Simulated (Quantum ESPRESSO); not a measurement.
**Geometry relaxation of Cu (part 1 of 2)**

System: Cu (2 atoms in the cell).
Method: Kohn-Sham DFT of a periodic cell, PBEsol, GBRV 1.5 PBEsol, no spin polarisation (Quantum ESPRESSO 7.5).

The structure derives from a Materials Project entry.

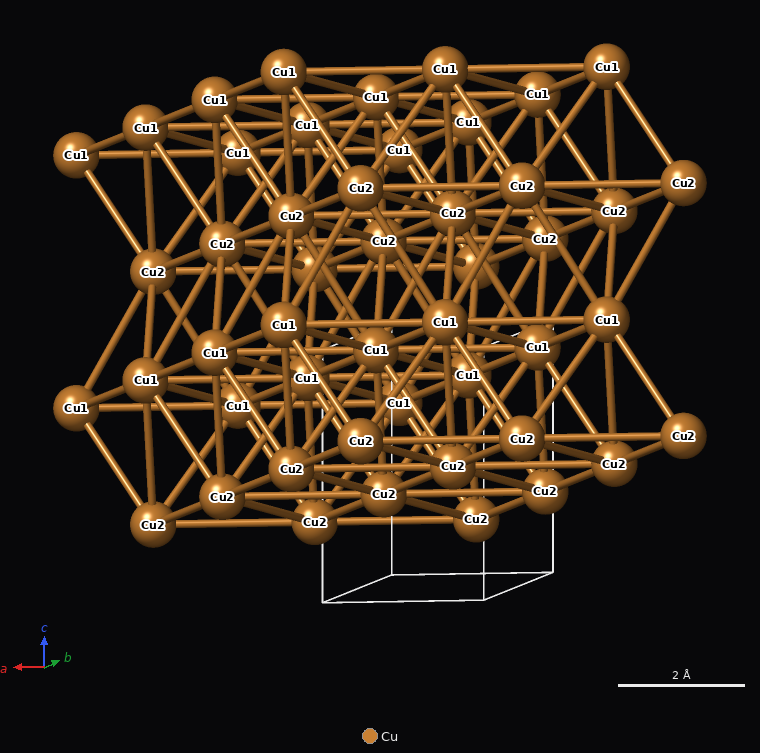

*The input geometry (ball-and-stick view of the cell of the calculation, repeated 3 × 4 × 2, seen at an oblique angle; atoms are numbered from 1 in the order of the input). An atom can appear more than once, as a periodic image.*

Near neighbours in the periodic cell (some may lie outside the picture): Cu has 12 Cu at 2.52 to 2.58 Å.

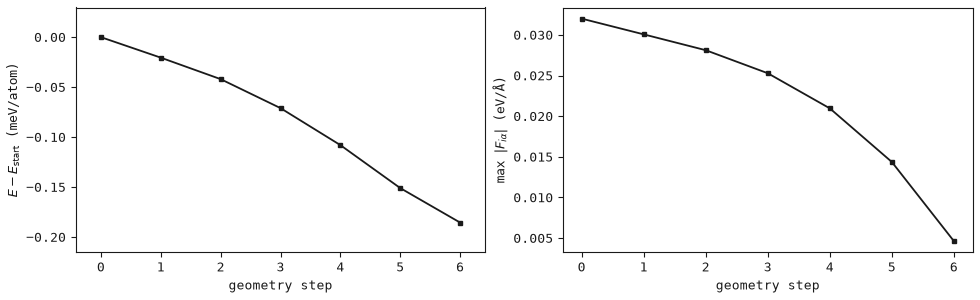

*Progress of the relaxation, step by step (steps are counted from 0).*

The largest moves, 0.010 Å, are those of Cu1 and Cu2. The cell stays as it was. Distances before and after: Cu1–Cu2 2.524 → 2.536 Å. The space group stays Cmcm (No. 63). Over 6 geometry steps the energy falls by 0.2 meV per atom. Largest force component: 0.032 eV/Å at the start, 0.0046 eV/Å at the end. (Atoms are counted from 1 in the order of the input.)

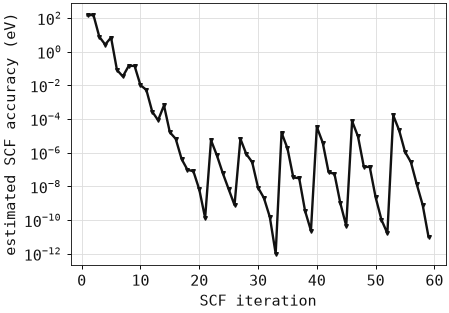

*Convergence of the self-consistent field: estimated SCF accuracy against the iteration.*

The field takes 59 iterations in all.

The input that produced these results follows, with the program's output.

## Input file
```
&CONTROL
  calculation = 'relax'
  prefix = 'pwscf'
  outdir = './tmp'
  pseudo_dir = './pseudo'
  tprnfor = .true.
  tstress = .true.
  disk_io = 'low'
  nstep = 40
  forc_conv_thr = 0.0004
  etot_conv_thr = 1d-05
/
&SYSTEM
  ibrav = 0
  nat = 2
  ntyp = 1
  ecutwfc = 56
  ecutrho = 448
  nbnd = 27
  occupations = 'smearing'
  smearing = 'fd'
  degauss = 0.00367493
/
&ELECTRONS
  conv_thr = 4d-10
  electron_maxstep = 120
  mixing_beta = 0.5
/
&IONS
  ion_dynamics = 'bfgs'
/
ATOMIC_SPECIES
Cu    63.5460 cu_pbesol_v1.2.uspp.F.UPF
CELL_PARAMETERS angstrom
   2.5847786032    0.0000000000    0.0000000000
  -1.2923893016    2.1945920917    0.0000000000
   0.0000000000    0.0000000000    4.1125710000
ATOMIC_POSITIONS angstrom
Cu     1.2923893017    0.7315306972    3.0844282500
Cu    -0.0000000001    1.4630613945    1.0281427500
K_POINTS automatic
10 10 6 0 0 0
```

Run as:
```bash
OMP_NUM_THREADS=1 mpirun -n 2 pw.x -nk 2 -in pw.in > pw.out
```

## Output
```
This program is part of the open-source Quantum ESPRESSO suite
     for quantum simulation of materials; please cite
         "P. Giannozzi et al., J. Phys.:Condens. Matter 21 395502 (2009);
         "P. Giannozzi et al., J. Phys.:Condens. Matter 29 465901 (2017);
         "P. Giannozzi et al., J. Chem. Phys. 152 154105 (2020);
          URL
     in publications or presentations arising from this work. More details at

     Message from routine setup:
     using ibrav=0 with symmetry is DISCOURAGED, use correct ibrav instead

     K-points division:     npool     =       2
     Subspace diagonalization in iterative solution of the eigenvalue problem:
     a serial algorithm will be used

     G-vector sticks info
     --------------------
     sticks:   dense  smooth     PW     G-vecs:    dense   smooth      PW
     Sum         731     365    121                25243     8929    1653

     Using Slab Decomposition

     bravais-lattice index     =            0
     lattice parameter (alat)  =       4.8845  a.u.
     unit-cell volume          =     157.4299 (a.u.)^3
     number of atoms/cell      =            2
     number of atomic types    =            1
     number of electrons       =        38.00
     number of Kohn-Sham states=           27
     kinetic-energy cutoff     =      56.0000  Ry
     charge density cutoff     =     448.0000  Ry
     scf convergence threshold =      4.0E-10
     mixing beta               =       0.5000
     number of iterations used =            8  plain     mixing
     energy convergence thresh.=      1.0E-05
     force convergence thresh. =      4.0E-04
     Exchange-correlation= SLA  PW   PSX  PSC
                           (   1   4  10   8   0   0   0)
     nstep                     =           40

     celldm(1)=   4.884524  celldm(2)=   0.000000  celldm(3)=   0.000000
     celldm(4)=   0.000000  celldm(5)=   0.000000  celldm(6)=   0.000000

     crystal axes: (cart. coord. in units of alat)
               a(1) = (   1.000000   0.000000   0.000000 )
               a(2) = (  -0.500000   0.849045   0.000000 )
               a(3) = (   0.000000   0.000000   1.591073 )

     reciprocal axes: (cart. coord. in units 2 pi/alat)
               b(1) = (  1.000000  0.588897 -0.000000 )
               b(2) = (  0.000000  1.177795  0.000000 )
               b(3) = (  0.000000 -0.000000  0.628507 )

     PseudoPot. # 1 for Cu read from file:
     cu_pbesol_v1.2.uspp.F.UPF
     Pseudo is Ultrasoft + core correction, Zval = 19.0
     Generated by new atomic code, or converted to UPF format
     Using radial grid of  867 points,  6 beta functions with:
                l(1) =   0
                l(2) =   0
                l(3) =   1
                l(4) =   1
                l(5) =   2
                l(6) =   2
     Q(r) pseudized with  8 coefficients,  rinner =    1.150   1.150   1.150
                                                       1.150   1.150

     atomic species   valence    mass     pseudopotential
     Cu               19.00    63.54600     Cu( 1.00)

      8 Sym. Ops., with inversion, found ( 4 have fractional translation)

   Cartesian axes

     site n.     atom                  positions (alat units)
         1        Cu     tau(   1) = (   0.5000000   0.2830148   1.1933046  )
         2        Cu     tau(   2) = (  -0.0000000   0.5660297   0.3977682  )

     number of k points=   124  Fermi-Dirac smearing, width (Ry)=  0.0037

     Number of k-points >= 100: set verbosity='high' to print them.

     Dense  grid:    25243 G-vectors     FFT dimensions: (  36,  36,  54)

     Smooth grid:     8929 G-vectors     FFT dimensions: (  24,  24,  40)

     Check: negative core charge=   -0.000002

     Initial potential from superposition of free atoms

     starting charge      36.0000, renormalised to      38.0000
     Starting wfcs are   26 randomized atomic wfcs +    1 random wfcs

     Self-consistent Calculation

     iteration #  1     ecut=    56.00 Ry     beta= 0.50
     Davidson diagonalization with overlap
     ethr =  1.00E-02,  avg # of iterations =  5.5

     total energy              =    -801.80008437 Ry
     estimated scf accuracy    <      10.50293135 Ry

     iteration #  2     ecut=    56.00 Ry     beta= 0.50
     Davidson diagonalization with overlap
     ethr =  1.00E-02,  avg # of iterations =  3.0

     total energy              =    -805.86643571 Ry
     estimated scf accuracy    <      11.32298003 Ry

     iteration #  3     ecut=    56.00 Ry     beta= 0.50
     Davidson diagonalization with overlap
     ethr =  1.00E-02,  avg # of iterations =  2.0

     total energy              =    -807.03750366 Ry
     estimated scf accuracy    <       0.55026417 Ry

     iteration #  4     ecut=    56.00 Ry     beta= 0.50
     Davidson diagonalization with overlap
     ethr =  1.45E-03,  avg # of iterations =  1.2

     total energy              =    -807.10448520 Ry
     estimated scf accuracy    <       0.18871663 Ry

     iteration #  5     ecut=    56.00 Ry     beta= 0.50
     Davidson diagonalization with overlap
     ethr =  4.97E-04,  avg # of iterations =  1.7

     total energy              =    -806.95715491 Ry
     estimated scf accuracy    <       0.50200453 Ry

     iteration #  6     ecut=    56.00 Ry     beta= 0.50
     Davidson diagonalization with overlap
     ethr =  4.97E-04,  avg # of iterations =  2.0

     total energy              =    -807.02272511 Ry
     estimated scf accuracy    <       0.00592926 Ry

     iteration #  7     ecut=    56.00 Ry     beta= 0.50
     Davidson diagonalization with overlap
     ethr =  1.56E-05,  avg # of iterations =  3.2

     total energy              =    -807.02309151 Ry
     estimated scf accuracy    <       0.00241561 Ry

     iteration #  8     ecut=    56.00 Ry     beta= 0.50
     Davidson diagonalization with overlap
     ethr =  6.36E-06,  avg # of iterations =  2.4

     total energy              =    -807.02509065 Ry
     estimated scf accuracy    <       0.01023666 Ry

     iteration #  9     ecut=    56.00 Ry     beta= 0.50
     Davidson diagonalization with overlap
     ethr =  6.36E-06,  avg # of iterations =  1.0

     total energy              =    -807.02247745 Ry
     estimated scf accuracy    <       0.01029925 Ry

     iteration # 10     ecut=    56.00 Ry     beta= 0.50
     Davidson diagonalization with overlap
     ethr =  6.36E-06,  avg # of iterations =  2.0

     total energy              =    -807.02325900 Ry
     estimated scf accuracy    <       0.00075917 Ry

     iteration # 11     ecut=    56.00 Ry     beta= 0.50
     Davidson diagonalization with overlap
     ethr =  2.00E-06,  avg # of iterations =  1.0

     total energy              =    -807.02316958 Ry
     estimated scf accuracy    <       0.00039198 Ry

     iteration # 12     ecut=    56.00 Ry     beta= 0.50
     Davidson diagonalization with overlap
     ethr =  1.03E-06,  avg # of iterations =  1.2

     total energy              =    -807.02320216 Ry
     estimated scf accuracy    <       0.00001999 Ry

     iteration # 13     ecut=    56.00 Ry     beta= 0.50
     Davidson diagonalization with overlap
     ethr =  5.26E-08,  avg # of iterations =  2.1

     total energy              =    -807.02321026 Ry
     estimated scf accuracy    <       0.00000607 Ry

     iteration # 14     ecut=    56.00 Ry     beta= 0.50
     Davidson diagonalization with overlap
     ethr =  1.60E-08,  avg # of iterations =  2.0

     total energy              =    -807.02319906 Ry
     estimated scf accuracy    <       0.00004618 Ry

     iteration # 15     ecut=    56.00 Ry     beta= 0.50
     Davidson diagonalization with overlap
     ethr =  1.60E-08,  avg # of iterations =  2.2

     total energy              =    -807.02320369 Ry
     estimated scf accuracy    <       0.00000118 Ry

     iteration # 16     ecut=    56.00 Ry     beta= 0.50
     Davidson diagonalization with overlap
     ethr =  3.09E-09,  avg # of iterations =  2.0

     total energy              =    -807.02320394 Ry
     estimated scf accuracy    <       0.00000048 Ry

     iteration # 17     ecut=    56.00 Ry     beta= 0.50
     Davidson diagonalization with overlap
     ethr =  1.26E-09,  avg # of iterations =  1.0

     total energy              =    -807.02320396 Ry
     estimated scf accuracy    <       0.00000003 Ry

     iteration # 18     ecut=    56.00 Ry     beta= 0.50
     Davidson diagonalization with overlap
     ethr =  7.14E-11,  avg # of iterations =  1.0

     total energy              =    -807.02320396 Ry
     estimated scf accuracy    <          6.9E-09 Ry

     iteration # 19     ecut=    56.00 Ry     beta= 0.50
     Davidson diagonalization with overlap
     ethr =  1.81E-11,  avg # of iterations =  1.0

     total energy              =    -807.02320396 Ry
     estimated scf accuracy    <          5.7E-09 Ry

     iteration # 20     ecut=    56.00 Ry     beta= 0.50
     Davidson diagonalization with overlap
     ethr =  1.50E-11,  avg # of iterations =  2.0

     total energy              =    -807.02320396 Ry
     estimated scf accuracy    <          4.8E-10 Ry

     iteration # 21     ecut=    56.00 Ry     beta= 0.50
     Davidson diagonalization with overlap
     ethr =  1.26E-12,  avg # of iterations =  1.2

     End of self-consistent calculation

     Number of k-points >= 100: set verbosity='high' to print the bands.

     the Fermi energy is    16.0525 ev

!    total energy              =    -807.02320396 Ry
     estimated scf accuracy    <          9.2E-12 Ry
     smearing contrib. (-TS)   =      -0.00055233 Ry
     internal energy E=F+TS    =    -807.02265164 Ry

     The total energy is F=E-TS. E is the sum of the following terms:
     one-electron contribution =    -533.09182068 Ry
     hartree contribution      =     289.39709464 Ry
     xc contribution           =     -76.79763267 Ry
     ewald contribution        =    -486.53029292 Ry

     convergence has been achieved in  21 iterations

     Forces acting on atoms (cartesian axes, Ry/au):

     atom    1 type  1   force =     0.00000000    0.00124488    0.00000000
     atom    2 type  1   force =     0.00000000   -0.00124488    0.00000000

     Total force =     0.001761     Total SCF correction =     0.000000

     Computing stress (Cartesian axis) and pressure

          total   stress  (Ry/bohr**3)                   (kbar)     P=      -43.03
  -0.00037671  -0.00000000   0.00000000          -55.42       -0.00        0.00
  -0.00000000  -0.00027766   0.00000000           -0.00      -40.84        0.00
   0.00000000   0.00000000  -0.00022316            0.00        0.00      -32.83

     BFGS Geometry Optimization
     Energy error            =      3.1E-06 Ry
     Gradient error          =      1.2E-03 Ry/Bohr

     number of scf cycles    =   1
     number of bfgs steps    =   0

     energy             new  =    -807.0232039635 Ry

     new trust radius        =       0.0012448751 bohr
     new conv_thr            =       0.0000000004 Ry

ATOMIC_POSITIONS (angstrom)
Cu               1.2923893017        0.7321894567        3.0844282500
Cu              -0.0000000001        1.4624026350        1.0281427500

     NEW-OLD atomic charge density approx. for the potential

     Check: negative core charge=   -0.000002

     Self-consistent Calculation

     iteration #  1     ecut=    56.00 Ry     beta= 0.50
     Davidson diagonalization with overlap
     ethr =  1.00E-06,  avg # of iterations =  3.0

     Threshold (ethr) on eigenvalues was too large:
     Diagonalizing with lowered threshold

     Davidson diagonalization with overlap
     ethr =  6.10E-10,  avg # of iterations =  5.0

     total energy              =    -807.02320696 Ry
     estimated scf accuracy    <       0.00000040 Ry

     iteration #  2     ecut=    56.00 Ry     beta= 0.50
     Davidson diagonalization with overlap
     ethr =  1.05E-09,  avg # of iterations =  1.2

     total energy              =    -807.02320696 Ry
     estimated scf accuracy    <       0.00000005 Ry

     iteration #  3     ecut=    56.00 Ry     beta= 0.50
     Davidson diagonalization with overlap
     ethr =  1.26E-10,  avg # of iterations =  2.0

     total energy              =    -807.02320697 Ry
     estimated scf accuracy    <          4.4E-09 Ry

     iteration #  4     ecut=    56.00 Ry     beta= 0.50
     Davidson diagonalization with overlap
     ethr =  1.15E-11,  avg # of iterations =  2.2

     total energy              =    -807.02320697 Ry
     estimated scf accuracy    <          4.9E-10 Ry

     iteration #  5     ecut=    56.00 Ry     beta= 0.50
     Davidson diagonalization with overlap
     ethr =  1.29E-12,  avg # of iterations =  1.7

     End of self-consistent calculation

     Number of k-points >= 100: set verbosity='high' to print the bands.

     the Fermi energy is    16.0524 ev

!    total energy              =    -807.02320697 Ry
     estimated scf accuracy    <          5.6E-11 Ry
     smearing contrib. (-TS)   =      -0.00055229 Ry
     internal energy E=F+TS    =    -807.02265469 Ry

     The total energy is F=E-TS. E is the sum of the following terms:
     one-electron contribution =    -533.09064070 Ry
     hartree contribution      =     289.39645322 Ry
     xc contribution           =     -76.79761553 Ry
     ewald contribution        =    -486.53085168 Ry

     convergence has been achieved in   5 iterations

     Forces acting on atoms (cartesian axes, Ry/au):

     atom    1 type  1   force =     0.00000000    0.00116960    0.00000000
     atom    2 type  1   force =     0.00000000   -0.00116960    0.00000000

     Total force =     0.001654     Total SCF correction =     0.000013

     Computing stress (Cartesian axis) and pressure

          total   stress  (Ry/bohr**3)                   (kbar)     P=      -43.26
  -0.00037722  -0.00000000   0.00000000          -55.49       -0.00        0.00
   0.00000000  -0.00028010   0.00000000            0.00      -41.20        0.00
   0.00000000   0.00000000  -0.00022498            0.00        0.00      -33.10

     Energy error            =      3.0E-06 Ry
     Gradient error          =      1.2E-03 Ry/Bohr

     number of scf cycles    =   2
     number of bfgs steps    =   1

     energy             old  =    -807.0232039635 Ry
     energy             new  =    -807.0232069743 Ry

     CASE: energy            _new < energy            _old

     WARNING: bfgs curvature condition failed, Theta= 0.851
     new trust radius        =       0.0013693626 bohr
     new conv_thr            =            4.0E-12 Ry

ATOMIC_POSITIONS (angstrom)
Cu               1.2923893017        0.7329140922        3.0844282500
Cu              -0.0000000001        1.4616779995        1.0281427500

     NEW-OLD atomic charge density approx. for the potential

     Check: negative core charge=   -0.000002

     Self-consistent Calculation

     iteration #  1     ecut=    56.00 Ry     beta= 0.50
     Davidson diagonalization with overlap
     ethr =  1.00E-06,  avg # of iterations =  3.0

     Threshold (ethr) on eigenvalues was too large:
     Diagonalizing with lowered threshold

     Davidson diagonalization with overlap
     ethr =  7.44E-10,  avg # of iterations =  5.0

     total energy              =    -807.02321007 Ry
     estimated scf accuracy    <       0.00000048 Ry

     iteration #  2     ecut=    56.00 Ry     beta= 0.50
     Davidson diagonalization with overlap
     ethr =  1.26E-09,  avg # of iterations =  1.1

     total energy              =    -807.02321007 Ry
     estimated scf accuracy    <       0.00000006 Ry

     iteration #  3     ecut=    56.00 Ry     beta= 0.50
     Davidson diagonalization with overlap
     ethr =  1.60E-10,  avg # of iterations =  2.0

     total energy              =    -807.02321008 Ry
     estimated scf accuracy    <       0.00000002 Ry

     iteration #  4     ecut=    56.00 Ry     beta= 0.50
     Davidson diagonalization with overlap
     ethr =  5.22E-11,  avg # of iterations =  1.1

     total energy              =    -807.02321008 Ry
     estimated scf accuracy    <          6.1E-10 Ry

     iteration #  5     ecut=    56.00 Ry     beta= 0.50
     Davidson diagonalization with overlap
     ethr =  1.60E-12,  avg # of iterations =  2.3

     total energy              =    -807.02321008 Ry
     estimated scf accuracy    <          1.5E-10 Ry

     iteration #  6     ecut=    56.00 Ry     beta= 0.50
     Davidson diagonalization with overlap
     ethr =  3.82E-13,  avg # of iterations =  2.0

     total energy              =    -807.02321008 Ry
     estimated scf accuracy    <          1.1E-11 Ry

     iteration #  7     ecut=    56.00 Ry     beta= 0.50
     Davidson diagonalization with overlap
     ethr =  1.00E-13,  avg # of iterations =  1.0

     End of self-consistent calculation

     Number of k-points >= 100: set verbosity='high' to print the bands.

     the Fermi energy is    16.0523 ev

!    total energy              =    -807.02321008 Ry
     estimated scf accuracy    <          7.4E-14 Ry
     smearing contrib. (-TS)   =      -0.00055223 Ry
     internal energy E=F+TS    =    -807.02265785 Ry
```

Time and hardware: the PBEsol relaxation behind this (2 atoms in its input) took 5.2 min (wall time) on 2 MPI ranks of Arm Neoverse N1. The host was shared with other jobs, which can slow a run.
